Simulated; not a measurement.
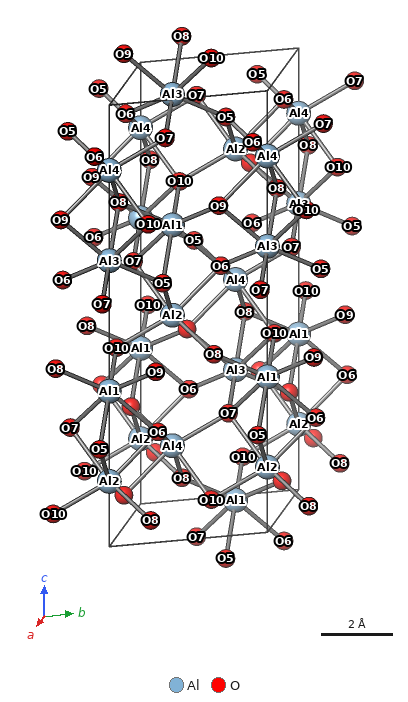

The structure as given in the input (ball-and-stick view of the cell 3 times as large as that of the calculation, set on its symmetry axes, seen slightly off an axis; bonded neighbours outside the cell are drawn too; atoms are numbered from 1 in the order of the input).

# What a change does: single-point calculation on Al₂O₃

System: Al₂O₃ (R-3c, 10 atoms in the cell).
Method of run A: DFT r2SCAN, scalar-relativistic, plane waves, PAW, no spin polarisation.

The structure derives from an entry of the Crystallography Open Database. Text and figures count atoms from 1; the logs count them from 0 in places.

### The input, run A
```yaml
crystal:
  lattice:
    - [-2.38025, 4.1227139347, 0.0]
    - [-4.7605, 0.0, 0.0]
    - [-2.38025, 1.3742379782, 4.3318666667]
  atoms:
    - { symbol: Al, position: [0.64784, 0.64784, 0.05648] }
    - { symbol: Al, position: [0.85216, 0.85216, 0.44352] }
    - { symbol: Al, position: [0.35216, 0.35216, 0.94352] }
    - { symbol: Al, position: [0.14784, 0.14784, 0.55648] }
    - { symbol: O, position: [0.75, 0.44332, 0.75] }
    - { symbol: O, position: [0.05668, 0.75, 0.75] }
    - { symbol: O, position: [0.44332, 0.05668, 0.75] }
    - { symbol: O, position: [0.25, 0.55668, 0.25] }
    - { symbol: O, position: [0.94332, 0.25, 0.25] }
    - { symbol: O, position: [0.55668, 0.94332, 0.25] }
basis:
  ecutwfc: 500
  fft_grid_basis: typed
kpoints:
  mp_grid: { grid: [6, 6, 6] }
hamiltonian:
  xc: r2scan
  pseudopotentials: { kind: paw }
scf:
  occupations: { method: gaussian, width: 0.05 }
output:
  forces: true
  stress: true
  eigenvalues: true
  bader: true
  write_density: true
  volumetric_format: npy
  elf: true
```

Launched with:
```bash
dft run input.yaml --threads 2 --pin off --max-ram 4096MiB --backend cpu --events-out ev --progress --plain --runs-dir out
```

Hardware: 2 threads of Intel Xeon @ 2.50GHz (Skylake/Cascade Lake), 64 GiB of memory available, shared host.

### Output, shortened to warnings, some set-up lines, iterations and results (run A)
```
Basis set: ecut = 500 eV, 2169 PW (Γ), exchange–correlation on 144×144×160 points (64 copies of the dense FFT grid, shifted against one another)
Symmetry: 12 space group operations
k-points: 32 of 216
Initial density: superposition of atomic densities (neutral atoms: chi_scale 0, normalization atom), corrected by the library's trained network
[...]
SCF iter   1: F=—  HF=-5590.108031 eV  |F-HF|=—  |Δ(HF+E_count)|=         —  Δρ=8.05e-3  dr2=5.19e-2  dr2_τ=6.27e-1  ethr=1.77e-3  ⟨swp⟩=8.0  Hψ=6060  notcnv=0  defer=22
SCF iter   2: F=—  HF=-5590.629503 eV  |F-HF|=—  |Δ(HF+E_count)|=   5.21e-1  Δρ=5.84e-3  dr2=2.23e-2  dr2_τ=9.85e-4  ethr=1.08e-4  ⟨swp⟩=3.0  Hψ=2495  notcnv=0  defer=122
SCF iter   3: F=—  HF=-5590.626768 eV  |F-HF|=—  |Δ(HF+E_count)|=   2.74e-3  Δρ=2.48e-3  dr2=4.22e-3  dr2_τ=2.50e-4  ethr=4.65e-5  ⟨swp⟩=2.3  Hψ=1847  notcnv=0  defer=122
SCF iter   4: F=—  HF=-5590.625996 eV  |F-HF|=—  |Δ(HF+E_count)|=   7.72e-4  Δρ=7.26e-4  dr2=4.44e-4  dr2_τ=5.81e-5  ethr=8.79e-6  ⟨swp⟩=2.0  Hψ=1796  notcnv=0  defer=122
SCF iter   5: F=—  HF=-5590.625940 eV  |F-HF|=—  |Δ(HF+E_count)|=   5.61e-5  Δρ=3.56e-4  dr2=1.08e-4  dr2_τ=1.75e-6  ethr=9.25e-7  ⟨swp⟩=2.0  Hψ=1670  notcnv=0  defer=122
SCF iter   6: F=—  HF=-5590.625920 eV  |F-HF|=—  |Δ(HF+E_count)|=   1.93e-5  Δρ=1.08e-4  dr2=9.70e-6  dr2_τ=1.84e-7  ethr=2.24e-7  ⟨swp⟩=2.0  Hψ=1652  notcnv=0  defer=122
SCF iter   7: F=—  HF=-5590.625920 eV  |F-HF|=—  |Δ(HF+E_count)|=   4.70e-7  Δρ=1.33e-5  dr2=1.46e-7  dr2_τ=2.95e-9  ethr=2.02e-8  ⟨swp⟩=2.0  Hψ=1541  notcnv=0  defer=122
SCF iter   8: F=-5590.625920 eV  HF=-5590.625920 eV  |F-HF|=1.57e-9  |Δ(HF+E_count)|=   2.94e-8  Δρ=1.95e-6  dr2=3.02e-9  dr2_τ=1.82e-10  ethr=2.08e-10  ⟨swp⟩=11.4  Hψ=5196  …
SCF 1 converged in 8 iterations: F = -5590.625920 eV  dr2 = 3.02e-9
SCF converged after 8 iterations
Free energy (F): -5590.625920 eV
Harris-Foulkes:  -5590.625920 eV  (|F-HF|=1.57e-9)
Internal energy: -5590.625920 eV  (E = F + TS)
E sigma→0 (E₀):  -5590.625920 eV
Fermi energy:    10.906240 eV
--- Per-component energies (eV) ---
  E_band       = 34.197760
  E_kinetic    = 1192.886573
  E_local      = -1986.820078  (includes V_loc(G=0)·N_el)
  E_nonlocal   = 318.360002
  E_hartree    = 741.188990
  E_xc         = -601.404462
  E_vxc        = -778.956142  (∫ρ·V_xc dr)
  E_paw        = -2856.680493  (= ΣΔE_a)
  E_vpaw       = -240.876918  (= ΣTr[D̂ρ^β])
  E_aug_tail   = 0.006194  (compensation charges beyond the density's cutoff)
  E_vtau       = 47.217483  (kinetic-family band-sum trace: ∫τ·v_τ [+ j·A + Jᵃ·Aᵃ] dr)
  E_ewald      = -2397.730569
  E_core_change = -0.432078  (= ΣΔE_core)
  E_smearing   = -0.000000  (= −TS)
  E_closure    = -0.000000  (closes the sum)
  Σ components = -5590.625920   (vs F -5590.625920, Δ=0.00e0)
--- Forces (eV/Å), atoms counted from 1 ---
  atom   1  Al     0.00000000     0.00000000    -0.05934772
  atom   2  Al     0.00000000    -0.00000000     0.05934772
  atom   3  Al    -0.00000000    -0.00000000     0.05934772
  atom   4  Al    -0.00000000     0.00000000    -0.05934772
  atom   5  O     -0.04430853     0.00000000    -0.00000000
  atom   6  O      0.02215426    -0.03837231    -0.00000000
  atom   7  O      0.02215426     0.03837231     0.00000000
  atom   8  O      0.04430853    -0.00000000     0.00000000
  atom   9  O     -0.02215426     0.03837231     0.00000000
  atom  10  O     -0.02215426    -0.03837231    -0.00000000
  max |Σ_I F_I| component: 2.26e-17 eV/Å
--- Stress (GPa, compression-positive) ---
       -0.170509      -0.000000       0.000000
       -0.000000      -0.170509       0.000000
        0.000000       0.000000      -0.223375
  P = ⅓ Tr σ = -0.1881 GPa (-1.881 kbar)
--- Bader charges: 10 sites ---
  site symbol  charge [e]  shift [e]
     0     Al      2.5900     0.0020
     1     Al      2.5899     0.0020
     2     Al      2.5899     0.0020
     3     Al      2.5899     0.0020
     4      O     -1.7266     0.0013
     5      O     -1.7266     0.0013
     6      O     -1.7266     0.0013
     7      O     -1.7266     0.0013
     8      O     -1.7266     0.0013
     9      O     -1.7266     0.0013
  estimated error of the sums over rays = 2.2e-4 e
```

The input of run B differs as follows (lines with − go, lines with + come):
```diff
-    - [-2.38025, 4.1227139347, 0.0]
-    - [-4.7605, 0.0, 0.0]
-    - [-2.38025, 1.3742379782, 4.3318666667]
+    - [-2.4718868172, 4.2814335579, 0.0]
+    - [-4.9437736344, 0.0, 0.0]
+    - [-2.4718868172, 1.4271445193, 4.4986384234]
```

Predict how the results change.

With the same functional and potentials, run B lies 82.4 meV per atom higher. The gap on the mesh goes from 7.11 to 5.70 eV. The pressure goes from −0.19 to −23.40 GPa. The largest force goes from 0.059 to 0.141 eV/Å. The volume per atom goes from 8.50 to 9.52 Å³. The SCF takes 7 iterations against 8. The plane waves at Γ go from 2169 to 2387.

### Output, shortened to warnings, some set-up lines, iterations and results (run B)
```
Basis set: ecut = 500 eV, 2387 PW (Γ), exchange–correlation on 160×160×160 points (64 copies of the dense FFT grid, shifted against one another)
Symmetry: 12 space group operations
k-points: 32 of 216
Initial density: superposition of atomic densities (neutral atoms: chi_scale 0, normalization atom), corrected by the library's trained network
[...]
SCF iter   1: F=—  HF=-5589.368108 eV  |F-HF|=—  |Δ(HF+E_count)|=         —  Δρ=8.33e-3  dr2=6.91e-2  dr2_τ=4.69e-1  ethr=1.77e-3  ⟨swp⟩=7.4  Hψ=5673  notcnv=0  defer=29
SCF iter   2: F=—  HF=-5589.805760 eV  |F-HF|=—  |Δ(HF+E_count)|=   4.38e-1  Δρ=5.62e-3  dr2=2.38e-2  dr2_τ=1.23e-3  ethr=1.44e-4  ⟨swp⟩=3.0  Hψ=2462  notcnv=0  defer=132
SCF iter   3: F=—  HF=-5589.801923 eV  |F-HF|=—  |Δ(HF+E_count)|=   3.84e-3  Δρ=1.07e-3  dr2=6.82e-4  dr2_τ=9.87e-5  ethr=4.97e-5  ⟨swp⟩=2.0  Hψ=1718  notcnv=0  defer=132
SCF iter   4: F=—  HF=-5589.801940 eV  |F-HF|=—  |Δ(HF+E_count)|=   1.73e-5  Δρ=4.21e-4  dr2=2.02e-4  dr2_τ=8.62e-6  ethr=1.42e-6  ⟨swp⟩=2.0  Hψ=1689  notcnv=0  defer=132
SCF iter   5: F=—  HF=-5589.801893 eV  |F-HF|=—  |Δ(HF+E_count)|=   4.71e-5  Δρ=7.73e-5  dr2=4.47e-6  dr2_τ=1.09e-6  ethr=4.20e-7  ⟨swp⟩=2.1  Hψ=1532  notcnv=0  defer=132
SCF iter   6: F=—  HF=-5589.801894 eV  |F-HF|=—  |Δ(HF+E_count)|=   7.70e-7  Δρ=2.16e-5  dr2=3.50e-7  dr2_τ=2.40e-8  ethr=9.32e-9  ⟨swp⟩=2.2  Hψ=1730  notcnv=0  defer=132
SCF iter   7: F=-5589.801894 eV  HF=-5589.801894 eV  |F-HF|=8.28e-9  |Δ(HF+E_count)|=   8.80e-8  Δρ=4.75e-6  dr2=1.63e-8  dr2_τ=8.28e-10  ethr=2.08e-10  ⟨swp⟩=11.7  Hψ=5391  …
SCF 1 converged in 7 iterations: F = -5589.801894 eV  dr2 = 1.63e-8
SCF converged after 7 iterations
Free energy (F): -5589.801894 eV
Harris-Foulkes:  -5589.801894 eV  (|F-HF|=8.28e-9)
Internal energy: -5589.801894 eV  (E = F + TS)
E sigma→0 (E₀):  -5589.801894 eV
Fermi energy:    8.821754 eV
--- Per-component energies (eV) ---
  E_band       = -15.771905
  E_kinetic    = 1169.151431
  E_local      = -2093.455952  (includes V_loc(G=0)·N_el)
  E_nonlocal   = 314.108628
  E_hartree    = 776.688515
  E_xc         = -594.772934
  E_vxc        = -770.615412  (∫ρ·V_xc dr)
  E_paw        = -2852.252888  (= ΣΔE_a)
  E_vpaw       = -235.741297  (= ΣTr[D̂ρ^β])
  E_aug_tail   = 0.006225  (compensation charges beyond the density's cutoff)
  E_vtau       = 47.391116  (kinetic-family band-sum trace: ∫τ·v_τ [+ j·A + Jᵃ·Aᵃ] dr)
  E_ewald      = -2308.842843
  E_core_change = -0.432078  (= ΣΔE_core)
  E_smearing   = -0.000000  (= −TS)
  E_closure    = -0.000000  (closes the sum)
  Σ components = -5589.801894   (vs F -5589.801894, Δ=0.00e0)
--- Forces (eV/Å), atoms counted from 1 ---
  atom   1  Al     0.00000000    -0.00000000     0.01895866
  atom   2  Al    -0.00000000     0.00000000    -0.01895866
  atom   3  Al    -0.00000000     0.00000000    -0.01895866
  atom   4  Al     0.00000000    -0.00000000     0.01895866
  atom   5  O     -0.14136225     0.00000000    -0.00000000
  atom   6  O      0.07068112    -0.12242330     0.00000000
  atom   7  O      0.07068112     0.12242330    -0.00000000
  atom   8  O      0.14136225     0.00000000     0.00000000
  atom   9  O     -0.07068112     0.12242330    -0.00000000
  atom  10  O     -0.07068112    -0.12242330     0.00000000
  max |Σ_I F_I| component: 1.39e-17 eV/Å
--- Stress (GPa, compression-positive) ---
      -23.978188       0.000000      -0.000000
        0.000000     -23.978188       0.000000
       -0.000000       0.000000     -22.250475
  P = ⅓ Tr σ = -23.4023 GPa (-234.023 kbar)
--- Bader charges: 10 sites ---
  site symbol  charge [e]  shift [e]
     0     Al      2.5796     0.0014
     1     Al      2.5796     0.0014
     2     Al      2.5796     0.0014
     3     Al      2.5796     0.0014
     4      O     -1.7197     0.0010
     5      O     -1.7197     0.0010
     6      O     -1.7197     0.0010
     7      O     -1.7197     0.0010
     8      O     -1.7197     0.0010
     9      O     -1.7197     0.0010
  estimated error of the sums over rays = 2.5e-4 e
```

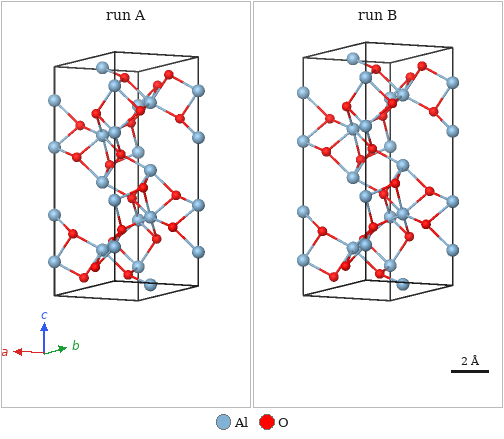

The two input geometries at one scale (ball-and-stick view of the cell 3 times as large as that of the calculation, set on its symmetry axes, seen at an oblique angle). The atoms keep their places relative to the cell (all moves are under 0.005 Å). The volume changes by +12.0 %, with a 4.761 → 4.944 Å (+3.8 %), b 4.760 → 4.944 Å (+3.8 %), c 12.996 → 13.496 Å (+3.8 %). Among the contacts that change: Al–O 1.973 → 2.049 Å, Al–O 1.854 → 1.926 Å.

### The two runs side by side

| quantity | run A | run B |
| --- | --- | --- |
| outcome | converged | converged |
| free energy per atom (eV) | −559.0626 | −558.9802 |
| gap on the mesh (eV) | 7.11 | 5.70 |
| pressure (GPa) | −0.19 | −23.40 |
| volume per atom (Å³) | 8.50 | 9.52 |
| largest force (eV/Å) | 0.059 | 0.141 |
| SCF iterations | 8 | 7 |
| irreducible k-points | 32 | 32 |
| plane waves at Γ | 2169 | 2387 |
| wall time (shared host) | 93 s | 86 s |

For run B: The cell is under a tension of 23 GPa at this level, so it is not at its equilibrium volume.
